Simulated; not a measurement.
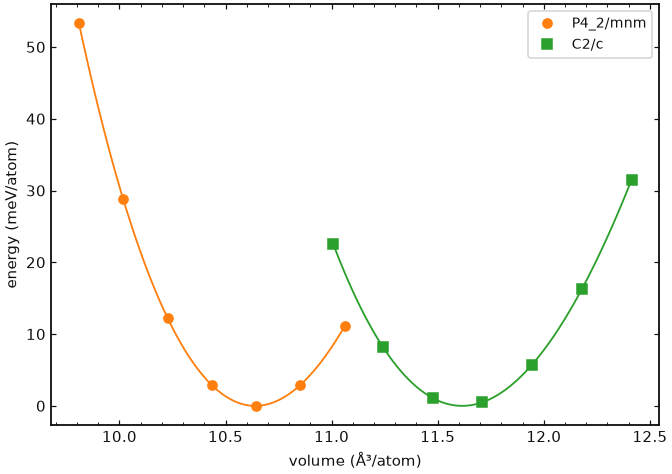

Plotted: energy against volume, with one curve for each structure, for TiO₂. Each energy curve has its own zero, so the curves don't rank the structures.

Computed with an electronic-structure code: plane-wave DFT, no spin polarisation; energies at scaled volumes of the given cell, shape and fractions fixed, counted from the fit's minimum, third-order Birch-Murnaghan fit. Level: PBE.

occupations Fermi–Dirac; smearing width 0.05 eV.

Settings that differ: P4_2/mnm: density cutoff 5520 eV, wave cutoff 1380 eV, k mesh 6×6×9, potentials JTH PAW; C2/c: density cutoff 1680 eV, wave cutoff 420 eV, k mesh 8×8×6, potentials built-in PAW.

Give the values behind the plot as a table.

P4_2/mnm:
```json
{"volume (Å³/atom)": "9.81", "energy (meV/atom)": "53.28"}
{"volume (Å³/atom)": "10.02", "energy (meV/atom)": "28.78"}
{"volume (Å³/atom)": "10.23", "energy (meV/atom)": "12.25"}
{"volume (Å³/atom)": "10.44", "energy (meV/atom)": "2.89"}
{"volume (Å³/atom)": "10.64", "energy (meV/atom)": "0.00"}
{"volume (Å³/atom)": "10.85", "energy (meV/atom)": "2.93"}
{"volume (Å³/atom)": "11.06", "energy (meV/atom)": "11.11"}
```

C2/c:
```json
{"volume (Å³/atom)": "11.01", "energy (meV/atom)": "22.53"}
{"volume (Å³/atom)": "11.24", "energy (meV/atom)": "8.19"}
{"volume (Å³/atom)": "11.48", "energy (meV/atom)": "1.09"}
{"volume (Å³/atom)": "11.71", "energy (meV/atom)": "0.51"}
{"volume (Å³/atom)": "11.94", "energy (meV/atom)": "5.74"}
{"volume (Å³/atom)": "12.18", "energy (meV/atom)": "16.24"}
{"volume (Å³/atom)": "12.41", "energy (meV/atom)": "31.45"}
```

Keep in mind: the atomic fractions, and in a volume scan the shape, are frozen while scaling, which makes layered, chain and framework solids too stiff.

Of two timed runs behind this (PBE equation of state; inputs of 6 atoms), the shorter took 53 s of wall time and the longer 2.1 min, on 1 to 2 threads of Arm Neoverse V1 or Intel Xeon at 2.3 GHz. The hosts were shared with other jobs. The program was a development build.
